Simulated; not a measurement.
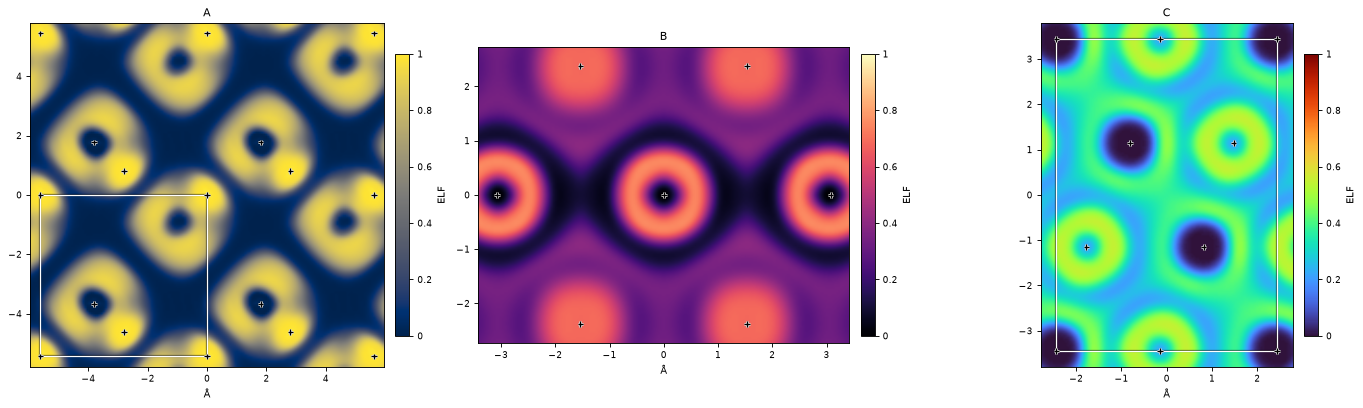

The ELF of 3 systems, each on a plane through atoms (crosses mark nuclei in the plane).

Computed with DFT PBEsol, scalar-relativistic, plane waves, PAW.

System 1: ScPt, the (011̄) plane of the conventional cell. Space group Pmmm; changed on purpose from its base cell (strain -0.0600 x Voigt [1, -1, 0, 0, 0, 0], atoms carried along); computed without spin polarisation.

System 2: HBr, the (11̄0) plane of the conventional cell. Space group P1; changed on purpose from its base cell (atom 3 (Br) moved by (-0.300, +0.000) A along x and y); not relaxed (largest force 1.8 eV/Å); computed pressure about 2 GPa in this cell.

```xyz
4
Lattice="3.0600 -2.7200 0.0000 -3.0600 -2.7200 0.0000 0.0000 0.0000 -5.6140" Properties=species:S:1:pos:R:3 pbc="T T T"
H     0.0000   -5.0320   -1.0049
H     0.0000   -0.4080   -3.8119
Br   -0.3000   -4.0800    0.0000
Br    0.0000   -1.3600   -2.8070
```

System 3: BePd, the (110) plane of the conventional cell. Space group R3m; changed on purpose from its base cell (all Pd atoms moved +0.150 Å, as atom 2 towards its neighbour atom 1 (Be) at 2.436 A); not relaxed (largest force 0.7 eV/Å).

```xyz
6
Lattice="2.8130 -2.8130 0.0000 0.0000 2.8130 -2.8130 2.8130 2.8130 2.8130" Properties=species:S:1:pos:R:3 pbc="T T T"
Be    0.0000    0.0000    0.0000
Be    2.8130    0.0000    0.0000
Be    2.8130    2.8130    0.0000
Pd    1.3199    1.3199   -1.4931
Pd    1.3199    1.3199    1.3199
Pd    4.1329    1.3199    1.3199
```

**Match each panel to its system.**

Panel A is system 2, HBr: the plane holds H and Br. Br–H (1.38 Å): the ELF climbs to about 1 towards the hydrogen, as it does in any bond to H (an ordinary covalent bond to hydrogen). Panel B is system 1, ScPt: the plane holds Sc and Pt. Sc–Pt (2.84 Å): the ELF is about 0.30 at the midpoint. Panel C is system 3, BePd: the plane holds Be and Pd. Be–Pd (2.29 Å): the ELF is about 0.35 at the midpoint.

Cost: 3 timed runs behind this (PBEsol single point; inputs of 2 to 4 atoms) needed 12 to 18 s of wall time each, on one thread of Arm Neoverse V1 or Arm Neoverse V2. Launch command: `dft run input.yaml --threads 1 --pin off --max-ram 2560MiB --backend cpu --events-out ev --progress --plain --runs-dir out`. The hosts were shared with other jobs. The program was a development build.
